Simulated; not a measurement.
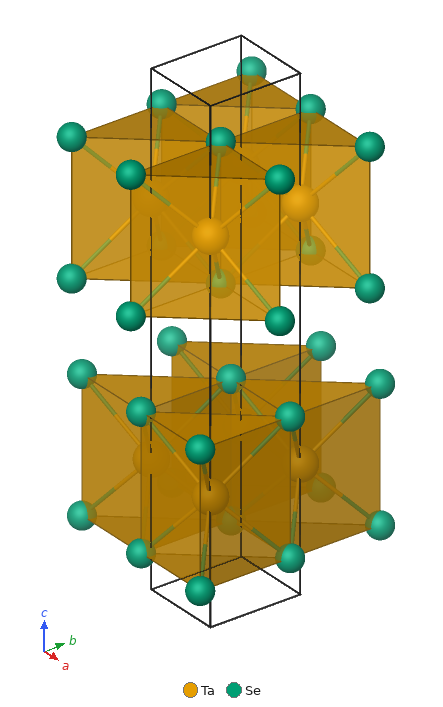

The figure gives a polyhedral picture of the atoms, viewed slightly off an axis. One conventional unit cell is framed, with atoms on its boundary repeated. A few atoms beyond the faces are included. Cell: a = 3.43 Å, b = 3.43 Å, c = 12.36 Å, α = 90.00°, β = 90.00°, γ = 120.00°.

Provenance: a structure as deposited in the Crystallography Open Database. Earlier steps of the study may have refined or changed the cell and positions. An electronic-structure calculation with the program was run on it.

Q: Summary of the structure:

A: The solid is TaSe₂. It is primitive hexagonal, space group P6_3/mmc (No. 194). The prototype is 2H-NbSe₂ type. Content of the cell: 2 Ta, 4 Se (Z = 2). The polyhedra are TaSe6 trigonal prisms; they share edges. The neighbours of Ta are six Se in a trigonal prismatic arrangement at about 2.6 Å. Se bonds to three Ta in a trigonal pyramidal arrangement at about 2.6 Å. Not all metal-metal contacts are counted.

Computed with an electronic-structure code, DFT PBEsol, scalar-relativistic, plane waves, PAW. Settings: a basis cut at 420 eV, 12×12×4 k-mesh, Gaussian smearing of 0.1 eV, no spin polarisation.

Q: How large a gap does the method give, if there is one?

A: A metal: bands cross the Fermi level.

Q: What are the atomic charges by Bader's partition?

A: Ta +1.45 e; Se -0.73 e.

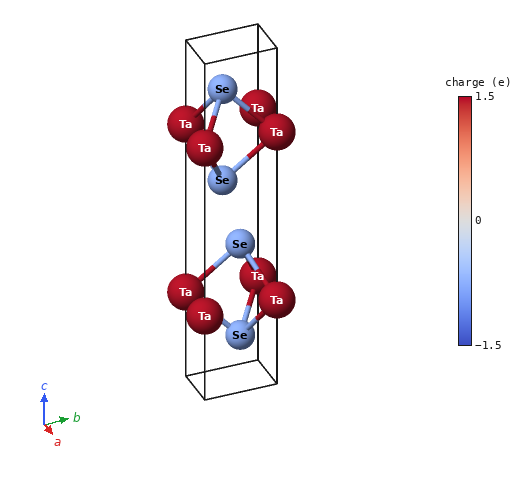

The atoms coloured by those charges. The run's cell of 6 atoms is drawn.

Q: Is this the optimised geometry for these settings?

A: No. The largest force is 0.23 eV/Å, on Se. The pressure is -1.0 GPa, so the cell would contract.

Timing: the PBEsol single point behind this (6 atoms in its input) took 4.2 min on one thread of Intel Xeon Platinum 8259CL (Skylake/Cascade Lake). The command was `dft run input.yaml --threads 1 --pin off --max-ram 2560MiB --backend cpu --events-out ev --progress --plain --runs-dir out`. The host was shared, and the program was a development build.
